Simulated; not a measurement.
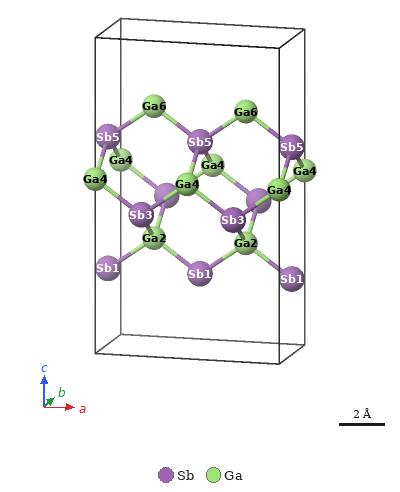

*The starting structure (ball-and-stick view of the 2 × 1 repeat of the cell, with the vacuum cut short, seen slightly off an axis; atoms are numbered from 1 in the order of the input). An atom can appear more than once, as a periodic image.*

Near neighbours in the periodic cell (some may lie outside the picture): Sb has 2 Ga at 2.65 Å; Ga has 4 Sb at 2.65 Å; Sb has 4 Ga at 2.65 Å; Ga has 2 Sb at 2.65 Å.

**GaSb: geometry relaxation (part 1 of 2)**

GaSb (slab, 6 atoms in the cell), computed with DFT PBEsol, scalar-relativistic, plane waves, PAW, no spin polarisation.

The structure derives from an entry of the Crystallography Open Database. The input holds or restrains some coordinates. It belongs to a series of runs on one base structure; here: clean slab, lower half held. Figures and captions count atoms from 1; the log counts them from 0 in places.

**The input**
```yaml
crystal:
  lattice:
    - [4.3212908973, 0.0, 0.0]
    - [0.0, 4.3212908973, 0.0]
    - [0.0, 0.0, 24.6390352424]
  atoms:
    - { symbol: Sb, position: [0.0, 0.5, 0.3449810399] }
    - { symbol: Ga, position: [0.5, 0.5, 0.4069886239] }
    - { symbol: Sb, position: [0.5, 0.0, 0.468996208] }
    - { symbol: Ga, position: [0.0, 0.0, 0.531003792] }
    - { symbol: Sb, position: [0.0, 0.5, 0.5930113761] }
    - { symbol: Ga, position: [0.5, 0.5, 0.6550189601] }
basis:
  ecutwfc: 420
kpoints:
  mp_grid: { grid: [7, 7, 1] }
hamiltonian:
  xc: pbesol
scf:
  occupations: { method: gaussian, width: 0.1 }
output:
  forces: true
  eigenvalues: true
  write_density: true
  write_potential: true
  elf: true
  volumetric_format: npy
relax:
  adjacent_minimum: "off"
  f_tol: 0.03
  max_steps: 70
  constraints: [{ sites: [0, 1, 2] }]
efield:
  axis: 3
  dipole_correction: true
  ramp_width: 0.04
```

Run as:
```bash
dft run input.yaml --threads 2 --pin off --max-ram 5120MiB --backend cpu --events-out ev --progress --plain --runs-dir out
```

**What the program printed**
```
Engine: dft, aarch64-unknown-linux-gnu
Pseudopotentials: kind: paw
Pseudopotential: Sb, paw, valence charge 15, recommended cutoff 420 eV (normal), Sb.paw
Pseudopotential: Ga, paw, valence charge 13, recommended cutoff 420 eV (normal), Ga.paw
Functional definition: PBEsol
  exchange = pbesol_x
  correlation = pbesol_c
Crystal: 6 atoms, lattice volume = 460.098 Å³
Basis set: ecut = 420 eV, 9003 PW (Γ), exchange–correlation on 60×60×360 points (8 copies of the dense FFT grid, shifted against one another)
Bands: 51, of which v1, the nominal top of the filled ones, is band 42 counted from 1 (41 counted from 0)
Symmetry: 4 space group operations
Space group: Pmm2 (ITA 25), of the structure as read, at distance tolerance 7.7e-5 Å
k-points: 16 of 49
Non-local potential: Sb, projectors of the file, l = 0: 2, l = 1: 2, l = 2: 2, l = 3: 2
Non-local potential: Ga, projectors of the file, l = 0: 2, l = 1: 2, l = 2: 3, l = 3: 1
PAW form: soft (Blöchl's): semilocal exchange-correlation on the pseudo side does not see the compensation charge
PAW frozen core: Sb, regenerated for the run's functional, and the local potential with it (the file was generated under x = pbe(κ = 0.804, μ = 0.2195149727645171), c = pbe(β = 0.06672455060314922))
PAW frozen core: Ga, regenerated for the run's functional, and the local potential with it (the file was generated under x = pbe(κ = 0.804, μ = 0.2195149727645171), c = pbe(β = 0.06672455060314922))
PAW one-centre angular grid: Sb, 590 points (default); XC on 64 Gauss nodes
PAW one-centre angular grid: Ga, 590 points (default); XC on 64 Gauss nodes
Initial density: superposition of atomic densities (neutral atoms: chi_scale 0, normalization atom), corrected by the library's trained network
Initial wavefunctions: pseudopotential atomic-orbital guess
Functional: x = pbesol(κ = 0.804, μ = 0.12345679012345678), c = pbesol(β = 0.046)
SCF iter   1: F=—  HF=-30451.772223 eV  |F-HF|=—  |Δ(HF+E_count)|=         —  Δρ=2.11e-3  dr2=7.99e-2  ethr=1.77e-3  p=0.089 e·Å  D=3.49e-2 V/Å  ΔV_dip=-0.86 eV  dr2_dipole=8.11e-3  V_vac-E_F(+/−)=4.46/5.32 eV  ⟨swp⟩=8.1  Hψ=3324  notcnv=0  defer=2
efield: sawtooth ramp at fractional position 0.9800 (placed from the atoms, in the widest stretch of the axis that holds none; the zero of the levels goes with the place), width 0.0400; the density the first Hamiltonian is built on has a dipole p = 0.089 e·Å; the dipole correction subtracts the counter field D = 3.49e-2 V/Å, which shifts the + side's vacuum level by -0.86 eV against the − side's; the planar-averaged density in the ramp window peaks in size at 3.5e-6 e/Å³
preconditioner: auto → LDOS  [metal: Δε(μ)=0.012 eV  Ē_g=13.143 eV  σ=0.100 eV  W_gap=0.07  n_scr=60 (ndim 8)  ℏωp=12.7 eV  f_vac=0.568  D(μ)=4.42/eV (n_scr^D=10)  β→1.0]
SCF iter   2: F=—  HF=-30451.757239 eV  |F-HF|=—  |Δ(HF+E_count)|=   1.50e-2  Δρ=9.37e-4  dr2=1.09e-2  ethr=9.51e-5  p=0.091 e·Å  D=3.57e-2 V/Å  ΔV_dip=-0.88 eV  dr2_dipole=1.54e-3  V_vac-E_F(+/−)=4.40/5.28 eV  ⟨swp⟩=2.0  Hψ=1516  notcnv=0  defer=46
SCF iter   3: F=—  HF=-30451.757422 eV  |F-HF|=—  |Δ(HF+E_count)|=   1.83e-4  Δρ=5.13e-4  dr2=3.36e-3  ethr=1.30e-5  p=0.093 e·Å  D=3.64e-2 V/Å  ΔV_dip=-0.90 eV  dr2_dipole=4.78e-5  V_vac-E_F(+/−)=4.37/5.27 eV  ⟨swp⟩=2.0  Hψ=1282  notcnv=0  defer=46
SCF iter   4: F=—  HF=-30451.757170 eV  |F-HF|=—  |Δ(HF+E_count)|=   2.52e-4  Δρ=3.24e-4  dr2=7.12e-4  ethr=4.00e-6  p=0.093 e·Å  D=3.67e-2 V/Å  ΔV_dip=-0.90 eV  dr2_dipole=1.53e-5  V_vac-E_F(+/−)=4.35/5.26 eV  ⟨swp⟩=2.0  Hψ=1282  notcnv=0  defer=46
SCF iter   5: F=—  HF=-30451.756955 eV  |F-HF|=—  |Δ(HF+E_count)|=   2.15e-4  Δρ=1.48e-4  dr2=1.65e-4  ethr=8.48e-7  p=0.094 e·Å  D=3.70e-2 V/Å  ΔV_dip=-0.91 eV  dr2_dipole=3.22e-6  V_vac-E_F(+/−)=4.34/5.25 eV  ⟨swp⟩=2.0  Hψ=1199  notcnv=0  defer=46
SCF iter   6: F=—  HF=-30451.756920 eV  |F-HF|=—  |Δ(HF+E_count)|=   3.50e-5  Δρ=3.43e-5  dr2=3.21e-5  ethr=1.97e-7  p=0.095 e·Å  D=3.72e-2 V/Å  ΔV_dip=-0.92 eV  dr2_dipole=3.03e-6  V_vac-E_F(+/−)=4.33/5.25 eV  ⟨swp⟩=2.0  Hψ=1282  notcnv=0  defer=46
SCF iter   7: F=-30451.756918 eV  HF=-30451.756918 eV  |F-HF|=7.99e-7  |Δ(HF+E_count)|=   1.48e-6  Δρ=1.21e-5  dr2=1.83e-6  ethr=2.68e-8  p=0.095 e·Å  D=3.73e-2 V/Å  ΔV_dip=-0.92 eV  dr2_dipole=6.57e-11  V_vac-E_F(+/−)=4.33/5.25 eV  ⟨swp⟩=19.6  Hψ=8652  notcnv=0
SCF 1 converged in 7 iterations: F = -30451.756918 eV  dr2 = 1.83e-6
  greatest PAW one-centre occupation: 0.996 electrons in one spin orbital (limit 2), on the Sb atom at site 0 (counted from 0), in its partial waves of l = 2
relax step   1: F+E_penalty+E_count = -30451.75691767 eV  Δ(F+E_penalty+E_count) = +0.000e0 eV  max|allowed force component| = 3.518e-1 eV/Å  Δτ_max = 0.0000 Å  (7 SCF iters, dr2 threshold 2.25e-5 eV, accepted)
Initial density: handed on by an earlier stage of this run
Initial wavefunctions: those handed on with the density
iter 1 solved again at ethr=9.19e-5 eV; its pass at ethr=3.10e-3 eV (dr2=7.72e-2 eV) is discarded
SCF iter   1: F=—  HF=-30451.773023 eV  |F-HF|=—  |Δ(HF+E_count)|=         —  Δρ=1.77e-3  dr2=9.62e-2  ethr=9.19e-5  p=0.095 e·Å  D=3.73e-2 V/Å  ΔV_dip=-0.92 eV  dr2_dipole=3.79e-2  V_vac-E_F(+/−)=4.36/5.28 eV  ⟨swp⟩=1.0  Hψ=2530  notcnv=0  defer=50
efield: sawtooth ramp at fractional position 0.9800 (handed on by an earlier solve), width 0.0400; the density the first Hamiltonian is built on has a dipole p = 0.095 e·Å; the dipole correction subtracts the counter field D = 3.73e-2 V/Å, which shifts the + side's vacuum level by -0.92 eV against the − side's; the planar-averaged density in the ramp window peaks in size at 7.3e-6 e/Å³
eigensolver tolerance schedule calibrated: the retry pair's looser diagonalisation under-reported the residual by θ = 0.20 (0.13/decade); ethr = c·dr2/N_el runs at the constant in force after the calibration composes with the one it found (an armed cap, an earlier calibration), c = 6.0e-2
preconditioner: auto → LDOS  [metal: Δε(μ)=0.030 eV  Ē_g=13.094 eV  σ=0.100 eV  W_gap=0.17  n_scr=60 (ndim 8)  ℏωp=12.7 eV  f_vac=0.566  D(μ)=5.53/eV (n_scr^D=14)  β→1.0]
SCF iter   2: F=—  HF=-30451.768453 eV  |F-HF|=—  |Δ(HF+E_count)|=   4.57e-3  Δρ=4.52e-4  dr2=7.77e-3  ethr=6.83e-5  p=0.093 e·Å  D=3.67e-2 V/Å  ΔV_dip=-0.90 eV  dr2_dipole=2.94e-3  V_vac-E_F(+/−)=4.36/5.26 eV  ⟨swp⟩=1.8  Hψ=803  notcnv=0  defer=50
SCF iter   3: F=—  HF=-30451.768399 eV  |F-HF|=—  |Δ(HF+E_count)|=   5.45e-5  Δρ=2.96e-4  dr2=2.06e-3  ethr=5.52e-6  p=0.092 e·Å  D=3.63e-2 V/Å  ΔV_dip=-0.89 eV  dr2_dipole=6.09e-4  V_vac-E_F(+/−)=4.36/5.25 eV  ⟨swp⟩=2.0  Hψ=1196  notcnv=0  defer=50
SCF iter   4: F=—  HF=-30451.768202 eV  |F-HF|=—  |Δ(HF+E_count)|=   1.96e-4  Δρ=1.64e-4  dr2=1.87e-4  ethr=1.47e-6  p=0.092 e·Å  D=3.63e-2 V/Å  ΔV_dip=-0.89 eV  dr2_dipole=2.18e-8  V_vac-E_F(+/−)=4.36/5.25 eV  ⟨swp⟩=2.0  Hψ=1141  notcnv=0  defer=50
SCF iter   5: F=—  HF=-30451.768133 eV  |F-HF|=—  |Δ(HF+E_count)|=   6.93e-5  Δρ=4.87e-5  dr2=4.46e-5  ethr=1.33e-7  p=0.092 e·Å  D=3.63e-2 V/Å  ΔV_dip=-0.89 eV  dr2_dipole=2.32e-6  V_vac-E_F(+/−)=4.36/5.25 eV  ⟨swp⟩=2.0  Hψ=1204  notcnv=0  defer=50
SCF iter   6: F=—  HF=-30451.768129 eV  |F-HF|=—  |Δ(HF+E_count)|=   4.39e-6  Δρ=1.80e-5  dr2=9.74e-6  ethr=3.17e-8  p=0.092 e·Å  D=3.63e-2 V/Å  ΔV_dip=-0.89 eV  dr2_dipole=9.98e-8  V_vac-E_F(+/−)=4.35/5.25 eV  ⟨swp⟩=2.0  Hψ=1151  notcnv=0  defer=50
SCF iter   7: F=-30451.768127 eV  HF=-30451.768128 eV  |F-HF|=1.86e-6  |Δ(HF+E_count)|=   3.15e-7  Δρ=8.02e-6  dr2=2.08e-6  ethr=5.49e-9  p=0.092 e·Å  D=3.63e-2 V/Å  ΔV_dip=-0.90 eV  dr2_dipole=2.05e-7  V_vac-E_F(+/−)=4.35/5.25 eV  ⟨swp⟩=19.3  Hψ=7322  notcnv=0
SCF 2 converged in 7 iterations: F = -30451.768127 eV  dr2 = 2.08e-6
  Residual-converged pass: ⟨swp⟩=1.1  Hψ=881  notcnv=0  max |occ|·‖R‖ = 7.1e-9 eV (tolerance 1.0e-8 eV)  dr2=2.08e-6  dr2_onsite=1.84e-8  max |Δocc| = 2.1e-10
relax step   2: F+E_penalty+E_count = -30451.76812661 eV  Δ(F+E_penalty+E_count) = -1.121e-2 eV  max|allowed force component| = 3.121e-1 eV/Å  Δτ_max = 0.1341 Å  (7 SCF iters, dr2 threshold 7.73e-6 eV, accepted)
SCF iter   1: F=—  HF=-30451.776045 eV  |F-HF|=—  |Δ(HF+E_count)|=         —  Δρ=6.77e-4  dr2=8.85e-3  ethr=1.52e-4  p=0.092 e·Å  D=3.63e-2 V/Å  ΔV_dip=-0.90 eV  dr2_dipole=3.40e-3  V_vac-E_F(+/−)=4.34/5.24 eV  ⟨swp⟩=2.9  Hψ=1400  notcnv=0  defer=46
efield: sawtooth ramp at fractional position 0.9800 (handed on by an earlier solve), width 0.0400; the density the first Hamiltonian is built on has a dipole p = 0.092 e·Å; the dipole correction subtracts the counter field D = 3.63e-2 V/Å, which shifts the + side's vacuum level by -0.90 eV against the − side's; the planar-averaged density in the ramp window peaks in size at 4.5e-6 e/Å³
preconditioner: auto → LDOS  [metal: Δε(μ)=0.026 eV  Ē_g=13.118 eV  σ=0.100 eV  W_gap=0.15  n_scr=60 (ndim 8)  ℏωp=12.7 eV  f_vac=0.568  D(μ)=5.04/eV (n_scr^D=10)  β→1.0]
SCF iter   2: F=—  HF=-30451.775581 eV  |F-HF|=—  |Δ(HF+E_count)|=   4.64e-4  Δρ=1.71e-4  dr2=3.36e-4  ethr=1.05e-5  p=0.093 e·Å  D=3.66e-2 V/Å  ΔV_dip=-0.90 eV  dr2_dipole=4.63e-5  V_vac-E_F(+/−)=4.34/5.24 eV  ⟨swp⟩=1.3  Hψ=949  notcnv=0  defer=46
SCF iter   3: F=—  HF=-30451.775543 eV  |F-HF|=—  |Δ(HF+E_count)|=   3.80e-5  Δρ=1.10e-4  dr2=1.97e-4  ethr=4.00e-7  p=0.093 e·Å  D=3.67e-2 V/Å  ΔV_dip=-0.90 eV  dr2_dipole=5.40e-5  V_vac-E_F(+/−)=4.34/5.25 eV  ⟨swp⟩=2.0  Hψ=1390  notcnv=0  defer=46
SCF iter   4: F=—  HF=-30451.775519 eV  |F-HF|=—  |Δ(HF+E_count)|=   2.44e-5  Δρ=3.82e-5  dr2=1.49e-5  ethr=2.35e-7  p=0.093 e·Å  D=3.67e-2 V/Å  ΔV_dip=-0.90 eV  dr2_dipole=7.76e-7  V_vac-E_F(+/−)=4.34/5.25 eV  ⟨swp⟩=2.0  Hψ=1385  notcnv=0  defer=46
SCF iter   5: F=-30451.775513 eV  HF=-30451.775516 eV  |F-HF|=3.66e-6  |Δ(HF+E_count)|=   2.36e-6  Δρ=1.40e-5  dr2=3.42e-6  ethr=7.25e-9  p=0.093 e·Å  D=3.67e-2 V/Å  ΔV_dip=-0.90 eV  dr2_dipole=5.19e-7  V_vac-E_F(+/−)=4.34/5.25 eV  ⟨swp⟩=19.4  Hψ=8525  notcnv=0
SCF 3 converged in 5 iterations: F = -30451.775513 eV  dr2 = 3.42e-6
relax step   3: F+E_penalty+E_count = -30451.77551277 eV  Δ(F+E_penalty+E_count) = -7.386e-3 eV  max|allowed force component| = 3.113e-2 eV/Å  Δτ_max = 0.0431 Å  (5 SCF iters, dr2 threshold 6.09e-6 eV, accepted)
SCF iter   1: F=—  HF=-30451.775657 eV  |F-HF|=—  |Δ(HF+E_count)|=         —  Δρ=1.59e-4  dr2=5.63e-5  ethr=4.56e-6  p=0.093 e·Å  D=3.67e-2 V/Å  ΔV_dip=-0.90 eV  dr2_dipole=1.76e-7  V_vac-E_F(+/−)=4.34/5.25 eV  ⟨swp⟩=2.0  Hψ=1357  notcnv=0  defer=51
efield: sawtooth ramp at fractional position 0.9800 (handed on by an earlier solve), width 0.0400; the density the first Hamiltonian is built on has a dipole p = 0.093 e·Å; the dipole correction subtracts the counter field D = 3.67e-2 V/Å, which shifts the + side's vacuum level by -0.90 eV against the − side's; the planar-averaged density in the ramp window peaks in size at 4.5e-6 e/Å³
preconditioner: auto → LDOS  [metal: Δε(μ)=0.022 eV  Ē_g=13.109 eV  σ=0.100 eV  W_gap=0.12  n_scr=60 (ndim 8)  ℏωp=12.7 eV  f_vac=0.567  D(μ)=5.13/eV (n_scr^D=10)  β→1.0]
SCF iter   2: F=—  HF=-30451.775603 eV  |F-HF|=—  |Δ(HF+E_count)|=   5.37e-5  Δρ=3.38e-5  dr2=8.30e-6  ethr=6.71e-8  p=0.093 e·Å  D=3.67e-2 V/Å  ΔV_dip=-0.90 eV  dr2_dipole=1.24e-8  V_vac-E_F(+/−)=4.34/5.25 eV  ⟨swp⟩=2.0  Hψ=1573  notcnv=0  defer=48
SCF iter   3: F=—  HF=-30451.775604 eV  |F-HF|=—  |Δ(HF+E_count)|=   6.17e-7  Δρ=2.46e-5  dr2=3.74e-6  ethr=9.88e-9  p=0.093 e·Å  D=3.67e-2 V/Å  ΔV_dip=-0.90 eV  dr2_dipole=5.76e-8  V_vac-E_F(+/−)=4.34/5.25 eV  ⟨swp⟩=2.0  Hψ=1391  notcnv=0  defer=48
SCF iter   4: F=—  HF=-30451.775602 eV  |F-HF|=—  |Δ(HF+E_count)|=   1.37e-6  Δρ=7.65e-6  dr2=1.11e-6  ethr=4.45e-9  p=0.093 e·Å  D=3.67e-2 V/Å  ΔV_dip=-0.90 eV  dr2_dipole=2.10e-9  V_vac-E_F(+/−)=4.34/5.25 eV  ⟨swp⟩=2.1  Hψ=1183  notcnv=0  defer=48
SCF iter   5: F=—  HF=-30451.775602 eV  |F-HF|=—  |Δ(HF+E_count)|=   5.60e-9  Δρ=4.75e-6  dr2=2.63e-7  ethr=1.32e-9  p=0.093 e·Å  D=3.67e-2 V/Å  ΔV_dip=-0.90 eV  dr2_dipole=7.09e-9  V_vac-E_F(+/−)=4.34/5.25 eV  ⟨swp⟩=2.0  Hψ=1389  notcnv=0  defer=48
SCF iter   6: F=-30451.775602 eV  HF=-30451.775602 eV  |F-HF|=1.64e-8  |Δ(HF+E_count)|=   2.22e-8  Δρ=1.07e-6  dr2=3.98e-8  ethr=1.19e-10  p=0.093 e·Å  D=3.67e-2 V/Å  ΔV_dip=-0.90 eV  dr2_dipole=4.64e-11  V_vac-E_F(+/−)=4.34/5.25 eV  ⟨swp⟩=16.2  Hψ=6390  notcnv=0
SCF 4 converged in 6 iterations: F = -30451.775602 eV  dr2 = 3.98e-8
relax step   4: F+E_penalty+E_count = -30451.77560219 eV  Δ(F+E_penalty+E_count) = -8.941e-5 eV  max|allowed force component| = 9.088e-3 eV/Å  Δτ_max = 0.0069 Å  (6 SCF iters, accepted)
```

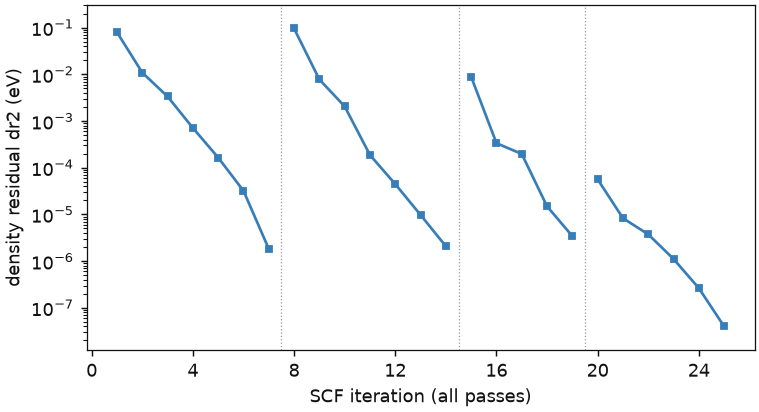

*Convergence of the self-consistent field: density residual dr2 against the SCF iteration. The dotted lines part the SCF passes of the relaxation: geometry steps, rejected trials and re-solves on a re-selected basis.*

The passes take 7, 7, 5 and 6 iterations.

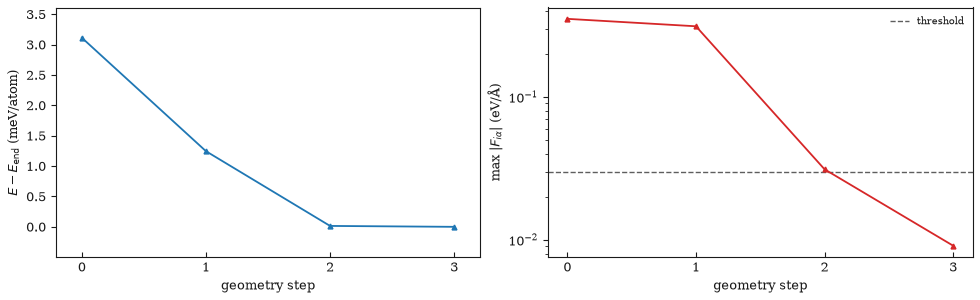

*Progress of the restrained relaxation, step by step (the first geometry is step 0 here and step 1 in the log).*

Timing: a run of the PBEsol relaxation behind this (6 atoms in its input) took 3 min (wall time) on 2 threads of Intel Xeon at 2.5 GHz (Skylake/Cascade Lake), with a peak memory of 0.81 GiB. The host was shared with other jobs. The program was a development build.
